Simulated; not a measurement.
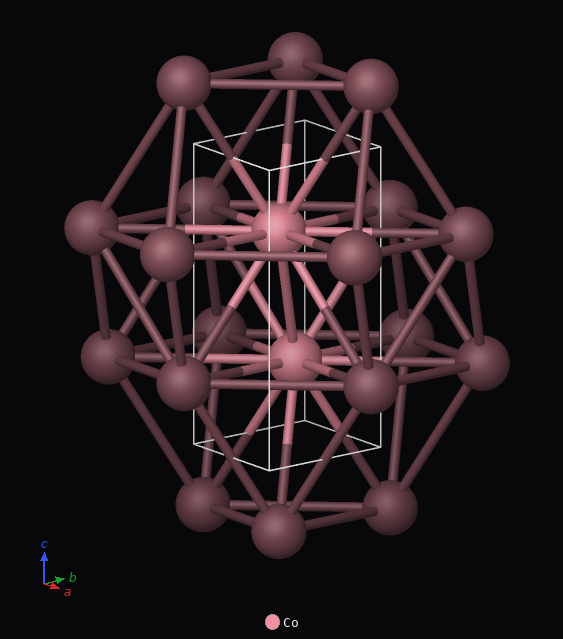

This ball-and-stick model is shown slightly off an axis. The wireframe shows the conventional unit cell. The first bonded neighbours in the surrounding cells are also shown, in fainter colours. Cell: a = 2.46 Å, b = 2.46 Å, c = 3.97 Å, α = 90.00°, β = 90.00°, γ = 120.00°.

The model was built from a structure as deposited in the Crystallography Open Database. The cell was then strained or its atoms displaced on purpose. It went into a calculation with the program.

> Caption:

The element is cobalt. It is primitive triclinic, space group P-1 (No. 2). The cell holds two atoms. Coordination numbers from the bonds drawn: Co 12.

Level of theory and settings: DFT PBEsol, scalar-relativistic, plane waves, PAW, wavefunction cutoff 420 eV, Brillouin-zone sampling on an 18×18×8 mesh, Gaussian smearing of 0.15 eV, collinear spins.

> Which atoms carry magnetic moments in this run, and how do they order?

The state reached is ferromagnetic. Sizes: Co 1.6 μB; net moment 3.2 μB in the run's cell of 2 atoms.

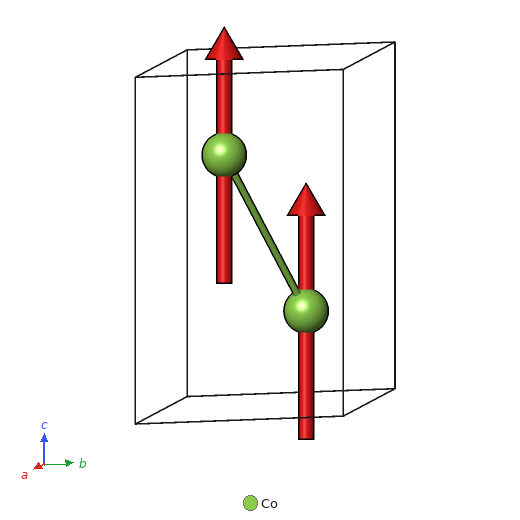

Site moments above 0.25 μB as arrows, small induced ones on non-metal atoms left out (red along the largest or up, blue against, purple across). The run's cell of 2 atoms is drawn.

> Is it conducting or gapped at this level?

No gap: in this calculation bands cross the Fermi level.

> Is the structure in equilibrium?

No. The largest force is 0.95 eV/Å, on Co. The pressure is 2.3 GPa, so the cell would expand. The stress isn't hydrostatic: its largest component is 4.7 GPa in size.

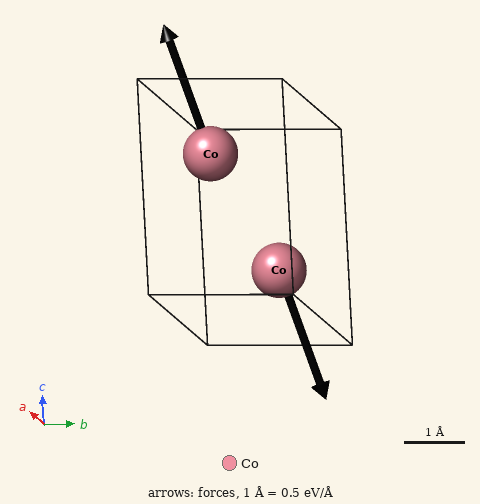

The forces as arrows. The run's cell of 2 atoms is drawn.

Time and hardware: the PBEsol single point behind this (2 atoms in its input) took 1.9 min of wall time on one thread of Arm Neoverse V1, with a peak memory of 1.1 GiB. The command was `dft run input.yaml --threads 1 --pin off --max-ram 2560MiB --backend cpu --events-out ev --progress --plain --runs-dir out`. The host was shared, and the program was a development build.
